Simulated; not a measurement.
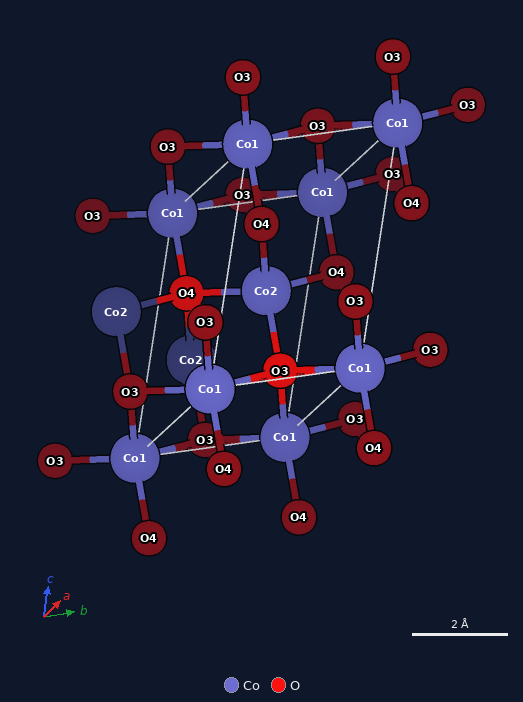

The structure (ball-and-stick view of the reduced cell, seen at an oblique angle; neighbours outside the cell are drawn fainter; atoms are numbered from 1 in the order of the input). An atom can appear more than once, as a periodic image.

# Two runs on CoO

System: CoO (4 atoms in the cell).
Method of run 1: DFT PBEsol, scalar-relativistic, plane waves, PAW, spin-polarised.

The structure derives from a Materials Project entry. Text and figures count atoms from 1; the logs count them from 0 in places.

## Input, run 1
```yaml
crystal:
  lattice:
    - [1.6022198417, 0.9250420569, 5.1329417806]
    - [-1.6022198417, 0.9250420569, 5.1329417806]
    - [0.0, -1.8500841138, 5.1329417806]
  atoms:
    - { symbol: Co, position: [0.99948773, 0.99948773, 0.99948773], spin: 4.5 }
    - { symbol: Co, position: [0.49949059, 0.49949059, 0.49949059], spin: 4.5 }
    - { symbol: O, position: [0.37549553, 0.37549553, 0.37549553] }
    - { symbol: O, position: [0.8755255, 0.8755255, 0.8755255] }
basis:
  ecutwfc: 420
kpoints:
  mp_grid: { grid: [18, 18, 18] }
hamiltonian:
  xc: pbesol
scf:
  occupations: { method: gaussian, width: 0.1 }
  lower_state_search: "off"
output:
  forces: true
  stress: true
  eigenvalues: true
  populations: true
magnetization:
  spin_polarized: true
```

Launched with:
```bash
dft run input.yaml --threads 1 --pin off --max-ram 2560MiB --backend cpu --events-out ev --progress --plain --runs-dir out
```

Hardware: 1 thread of Intel Xeon @ 2.70GHz, 189 GiB of memory available, shared host.

## Output, shortened to warnings, some set-up lines, iterations and results (run 1)
```
Basis set: ecut = 420 eV, 911 PW (Γ), FFT grids on a1−a3, a2−a3, a3, exchange–correlation on 48×48×80 points (8 copies of the dense FFT grid, shifted against one another)
Symmetry: 6 space group operations
k-points: 580 of 5832 (time reversal used)
Initial density: superposition of atomic densities (chi_scale 0.1, normalization cell, long waves kept (reshape's long-wave potential 0.00 eV rms))
[...]
SCF iter   1: F=—  HF=-11306.442919 eV  |F-HF|=—  |Δ(HF+E_count)|=         —  Δρ=3.49e-1 (↑1.05e-1 ↓3.49e-1)  dr2=2.79e1  dr2_m=1.97e1  M=4.597 μB ∫|m|=4.597 μB  β_m=0.30  …
SCF iter   2: F=—  HF=-11304.478797 eV  |F-HF|=—  |Δ(HF+E_count)|=    1.96e0  Δρ=9.32e-2 (↑9.32e-2 ↓7.14e-2)  dr2=9.11e-1  dr2_m=2.46e0  M=6.001 μB ∫|m|=6.004 μB  β_m=0.30  …
SCF iter   3: F=—  HF=-11304.684833 eV  |F-HF|=—  |Δ(HF+E_count)|=   2.06e-1  Δρ=6.44e-2 (↑6.29e-2 ↓6.44e-2)  dr2=4.98e-1  dr2_m=1.53e0  M=5.966 μB ∫|m|=5.968 μB  β_m=0.30  …
SCF iter   4: F=—  HF=-11304.860802 eV  |F-HF|=—  |Δ(HF+E_count)|=   1.76e-1  Δρ=6.28e-2 (↑4.46e-2 ↓6.28e-2)  dr2=1.38e0  dr2_m=9.14e-1  M=5.949 μB ∫|m|=5.957 μB  β_m=1.00  …
SCF iter   5: F=—  HF=-11305.018106 eV  |F-HF|=—  |Δ(HF+E_count)|=   1.57e-1  Δρ=2.46e-2 (↑2.46e-2 ↓9.50e-3)  dr2=3.05e-1  dr2_m=7.20e-2  M=5.867 μB ∫|m|=5.891 μB  β_m=0.30  …
[... 10 lines ...]
SCF iter  16: F=—  HF=-11305.052344 eV  |F-HF|=—  |Δ(HF+E_count)|=   8.63e-6  Δρ=3.16e-4 (↑6.64e-5 ↓3.16e-4)  dr2=5.25e-5  dr2_m=8.85e-6  M=5.583 μB ∫|m|=5.595 μB  β_m=0.79  …
SCF iter  17: F=—  HF=-11305.052305 eV  |F-HF|=—  |Δ(HF+E_count)|=   3.90e-5  Δρ=1.34e-4 (↑4.66e-5 ↓1.34e-4)  dr2=7.00e-6  dr2_m=2.00e-6  M=5.580 μB ∫|m|=5.592 μB  β_m=0.89  …
SCF iter  18: F=—  HF=-11305.052306 eV  |F-HF|=—  |Δ(HF+E_count)|=   6.81e-7  Δρ=7.93e-5 (↑1.53e-5 ↓7.93e-5)  dr2=3.31e-6  dr2_m=5.77e-7  M=5.580 μB ∫|m|=5.592 μB  β_m=0.95  …
SCF iter  19: F=-11305.052306 eV  HF=-11305.052306 eV  |F-HF|=1.18e-8  |Δ(HF+E_count)|=   6.00e-8  Δρ=5.24e-6 (↑2.60e-6 ↓5.24e-6)  dr2=2.21e-8  dr2_m=2.50e-9  M=5.579 μB …
SCF 1 converged in 19 iterations: F = -11305.052306 eV  dr2 = 2.21e-8
SCF converged after 19 iterations
Magnetization: 5.5795 μB (25.7897 up, 20.2103 down)
Absolute magnetization: 5.5918 μB (∫|ρ↑−ρ↓|, with the PAW one-centre terms)
Spin contamination: 0.0248 ħ² per cell (⟨S²⟩ above its minimum at these occupations)
Per-site moments (μB) at R_I (Å): [(2.2231528680541213, 0.7874100006093925), (2.223349445736927, 0.7876185372767301), (0.31792502410975443, 0.7876185372767301), (0.31793058836095317, 0.7874100006093925)]
Free energy (F): -11305.052306 eV
Harris-Foulkes:  -11305.052306 eV  (|F-HF|=1.18e-8)
Internal energy: -11305.028332 eV  (E = F + TS)
E sigma→0 (E₀):  -11305.040319 eV
Entropy (-TS):   -0.023974 eV (-5.993 meV/atom)
Fermi energy:    10.932323 eV
--- Per-component energies (eV) ---
  E_band       = -741.562172
  E_kinetic    = 1235.788350
  E_local      = -7738.586283  (includes V_loc(G=0)·N_el)
  E_nonlocal   = 1027.205633
  E_hartree    = 3184.601750
  E_xc         = -452.298740
  E_vxc        = -584.256658  (∫ρ·V_xc dr)
  E_paw        = -3274.781797  (= ΣΔE_a)
  E_vpaw       = -1050.920343  (= ΣTr[D̂ρ^β])
  E_aug_tail   = 0.005168  (compensation charges beyond the density's cutoff)
  E_ewald      = -5287.409829
  E_core_change = 0.447414  (= ΣΔE_core)
  E_smearing   = -0.023974  (= −TS)
  E_closure    = -0.000000  (closes the sum)
  Σ components = -11305.052306   (vs F -11305.052306, Δ=0.00e0)
--- Forces (eV/Å), atoms counted from 1 ---
  atom   1  Co     0.00000000    -0.00000000     0.21598430
  atom   2  Co     0.00000000    -0.00000000     0.21314932
  atom   3  O     -0.00000000     0.00000000    -0.21118335
  atom   4  O     -0.00000000     0.00000000    -0.21788405
  max |Σ_I F_I| component: 6.62e-5 eV/Å
--- Stress (GPa, compression-positive) ---
       -9.538759       0.000000       0.000000
        0.000000      -9.538759       0.000000
        0.000000      -0.000000      -4.645306
  P = ⅓ Tr σ = -7.9076 GPa (-79.076 kbar)
--- Löwdin populations: 4 sites ---
  site symbol       q [e]    m [muB]
     0     Co     15.9611     2.3261
     1     Co     15.9613     2.3261
     2      O      6.8742     0.4585
     3      O      6.8742     0.4586
  spilling = 0.007156 (of n_electrons = 46.000000)
```

For run 2 the input was changed thus:
```diff
-    - { symbol: Co, position: [0.99948773, 0.99948773, 0.99948773], spin: 4.5 }
-    - { symbol: Co, position: [0.49949059, 0.49949059, 0.49949059], spin: 4.5 }
+    - { symbol: Co, position: [0.99948773, 0.99948773, 0.99948773] }
+    - { symbol: Co, position: [0.49949059, 0.49949059, 0.49949059] }
-  populations: true
-magnetization:
-  spin_polarized: true
```

Predict how the results change.

With the same functional and potentials, run 2 lies 160.4 meV per atom higher. The pressure goes from −7.91 to −21.72 GPa. The largest force goes from 0.218 to 0.171 eV/Å. The SCF takes 8 iterations against 19. On the same kind of shared host run 2 took about 0.2 times as long. The two runs start from different initial densities, which also moves the count.

## Output, shortened to warnings, some set-up lines, iterations and results (run 2)
```
Basis set: ecut = 420 eV, 911 PW (Γ), FFT grids on a1−a3, a2−a3, a3, exchange–correlation on 48×48×80 points (8 copies of the dense FFT grid, shifted against one another)
Symmetry: 6 space group operations
k-points: 580 of 5832 (time reversal used)
Initial density: superposition of atomic densities (neutral atoms: chi_scale 0, normalization atom), corrected by the library's trained network
[...]
SCF iter   1: F=—  HF=-11304.434522 eV  |F-HF|=—  |Δ(HF+E_count)|=         —  Δρ=1.79e-2  dr2=8.46e-2  ethr=1.77e-3  ⟨swp⟩=5.2  Hψ=59142  notcnv=0
SCF iter   2: F=—  HF=-11304.430526 eV  |F-HF|=—  |Δ(HF+E_count)|=   4.00e-3  Δρ=1.79e-2  dr2=7.04e-2  ethr=1.84e-4  ⟨swp⟩=2.0  Hψ=36116  notcnv=0  defer=67
SCF iter   3: F=—  HF=-11304.411086 eV  |F-HF|=—  |Δ(HF+E_count)|=   1.94e-2  Δρ=2.18e-3  dr2=1.65e-3  ethr=1.53e-4  ⟨swp⟩=2.9  Hψ=31716  notcnv=0  defer=67
SCF iter   4: F=—  HF=-11304.410784 eV  |F-HF|=—  |Δ(HF+E_count)|=   3.02e-4  Δρ=1.19e-3  dr2=4.69e-4  ethr=3.58e-6  ⟨swp⟩=2.0  Hψ=23869  notcnv=0  defer=67
SCF iter   5: F=—  HF=-11304.410748 eV  |F-HF|=—  |Δ(HF+E_count)|=   3.60e-5  Δρ=7.21e-4  dr2=1.05e-4  ethr=1.02e-6  ⟨swp⟩=1.1  Hψ=16210  notcnv=0  defer=67
SCF iter   6: F=—  HF=-11304.410726 eV  |F-HF|=—  |Δ(HF+E_count)|=   2.13e-5  Δρ=1.92e-4  dr2=8.73e-6  ethr=2.28e-7  ⟨swp⟩=1.2  Hψ=16379  notcnv=0  defer=67
SCF iter   7: F=—  HF=-11304.410756 eV  |F-HF|=—  |Δ(HF+E_count)|=   2.98e-5  Δρ=3.18e-5  dr2=3.95e-7  ethr=1.90e-8  ⟨swp⟩=2.1  Hψ=20383  notcnv=0  defer=67
SCF iter   8: F=-11304.410756 eV  HF=-11304.410756 eV  |F-HF|=1.26e-8  |Δ(HF+E_count)|=   3.36e-8  Δρ=7.83e-6  dr2=1.52e-8  ethr=2.17e-10  ⟨swp⟩=5.9  Hψ=64334  notcnv=0
SCF 1 converged in 8 iterations: F = -11304.410756 eV  dr2 = 1.52e-8
SCF converged after 8 iterations
Free energy (F): -11304.410756 eV
Harris-Foulkes:  -11304.410756 eV  (|F-HF|=1.26e-8)
Internal energy: -11304.379319 eV  (E = F + TS)
E sigma→0 (E₀):  -11304.395038 eV
Entropy (-TS):   -0.031437 eV (-7.859 meV/atom)
Fermi energy:    11.037947 eV
--- Per-component energies (eV) ---
  E_band       = -736.547896
  E_kinetic    = 1236.968610
  E_local      = -7744.755428  (includes V_loc(G=0)·N_el)
  E_nonlocal   = 1025.494190
  E_hartree    = 3190.475618
  E_xc         = -452.187301
  E_vxc        = -584.131337  (∫ρ·V_xc dr)
  E_paw        = -3273.417664  (= ΣΔE_a)
  E_vpaw       = -1051.085681  (= ΣTr[D̂ρ^β])
  E_aug_tail   = 0.005069  (compensation charges beyond the density's cutoff)
  E_ewald      = -5287.409829
  E_core_change = 0.447414  (= ΣΔE_core)
  E_smearing   = -0.031437  (= −TS)
  E_closure    = 0.000000  (closes the sum)
  Σ components = -11304.410756   (vs F -11304.410756, Δ=0.00e0)
--- Forces (eV/Å), atoms counted from 1 ---
  atom   1  Co     0.00000000    -0.00000000     0.17086339
  atom   2  Co    -0.00000000    -0.00000000     0.16789201
  atom   3  O      0.00000000     0.00000000    -0.16772062
  atom   4  O      0.00000000     0.00000000    -0.17105391
  max |Σ_I F_I| component: 1.91e-5 eV/Å
--- Stress (GPa, compression-positive) ---
      -22.476022       0.000000       0.000000
        0.000000     -22.476022      -0.000000
        0.000000      -0.000000     -20.218814
  P = ⅓ Tr σ = -21.7236 GPa (-217.236 kbar)
```

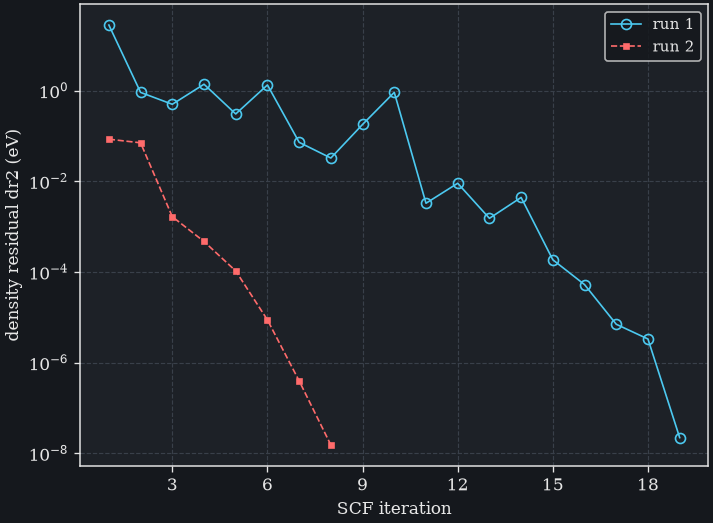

Convergence of the two runs: density residual dr2 against the SCF iteration. Run 1 takes 19 iterations in all, and run 2 takes 8.

## The two runs side by side

| quantity | run 1 | run 2 |
| --- | --- | --- |
| outcome | converged | converged |
| free energy per atom (eV) | −2826.2631 | −2826.1027 |
| energy per atom, smearing taken to zero (eV) | −2826.2601 | −2826.0988 |
| gap on the mesh (eV) | 0.00 | 0.00 |
| net moment of the cell (μB) | 5.58 | – |
| absolute moment of the cell (μB) | 5.59 | – |
| pressure (GPa) | −7.91 | −21.72 |
| largest force (eV/Å) | 0.218 | 0.171 |
| SCF iterations | 19 | 8 |
| irreducible k-points | 580 | 580 |
| plane waves at Γ | 911 | 911 |
| wall time (shared host) | 4.6 min | 56 s |

For run 2: The run has no spin polarisation, so a magnetic state may lie lower. The cell is under a tension of 22 GPa at this level, so it is not at its volume of zero pressure.
